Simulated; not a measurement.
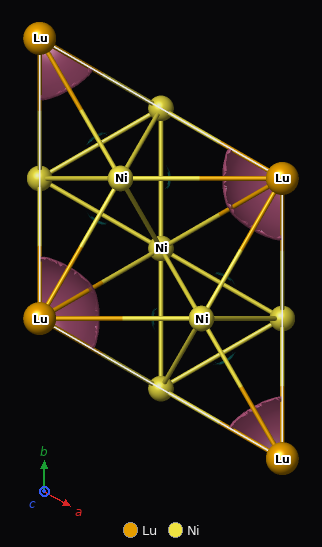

LuNi₅. Density of the crystal less the sum of free-atom densities: teal surfaces at +0.04 and pink ones at −0.04 e/Å³, in the conventional cell seen along the c axis (the regions close to the nuclei are left out). Cores are masked to 1.0 Å (Lu) and 0.8 Å (Ni).

Space group P6/mmm; the calculation finds a residual pressure of about −6 GPa at this fixed cell; spin-polarised. Net moment 1.9 μB in the 6-atom cell of the calculation; other magnetic orders weren't tried. r2SCAN tends to overestimate the moments of metals.

All numbers below come from an electronic-structure code, DFT r2SCAN, scalar-relativistic, plane waves, PAW.

Core electrons are frozen (PAW), so the fields are smoothed inside the atomic spheres.

```yaml
crystal:
  lattice:
    - [4.83400, 0.00000, 0.00000]
    - [-2.41700, 4.18637, 0.00000]
    - [0.00000, 0.00000, 3.96900]
  atoms:
    - { symbol: Lu, position: [0.00000, 0.00000, 0.00000] }
    - { symbol: Ni, position: [0.50000, 0.00000, 0.50000] }
    - { symbol: Ni, position: [0.50000, 0.50000, 0.50000] }
    - { symbol: Ni, position: [0.00000, 0.50000, 0.50000] }
    - { symbol: Ni, position: [0.33333, 0.66667, 0.00000] }
    - { symbol: Ni, position: [0.66667, 0.33333, 0.00000] }
```

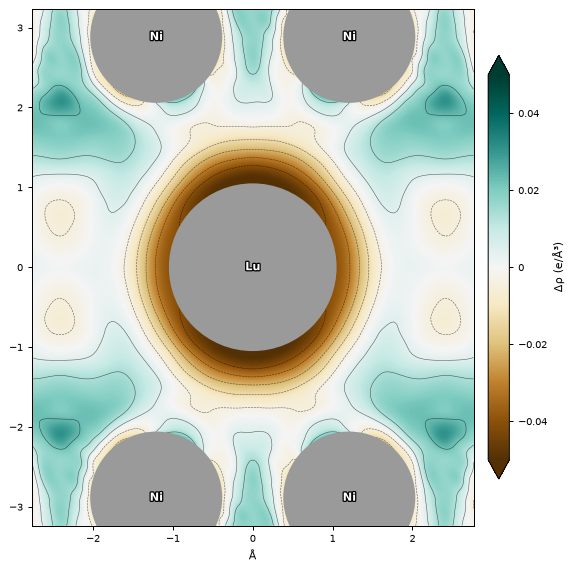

The same field as a map on the (101) plane of the conventional cell, with grey discs over the atomic cores.

Q: What does the deformation density say about the bonding?

A: Ni–Ni (2.42 Å): Δρ is +0.018 e/Å³ at the midpoint.
- Lu–Ni (2.79 Å): Δρ is −0.013 e/Å³ at the midpoint (this contact isn't in the plane drawn).
- Over the whole cell, outside the masked cores, the largest gain lies at the edge of the masked core of Ni, and the largest loss lies at the edge of the masked core of Lu.
- In all about 0.13 e an atom is rearranged against the free atoms.
- Bader charges: Lu +1.71 and Ni −0.34 e. Among metals such charges hang on how the charge between the atoms is shared out.

Q: Does the calculation give a gap?

A: It is metallic at this level of theory.

Cost of the run: 5.7 min on 2 threads of Arm Neoverse N1, with other jobs on the host, peak memory 1 GiB.
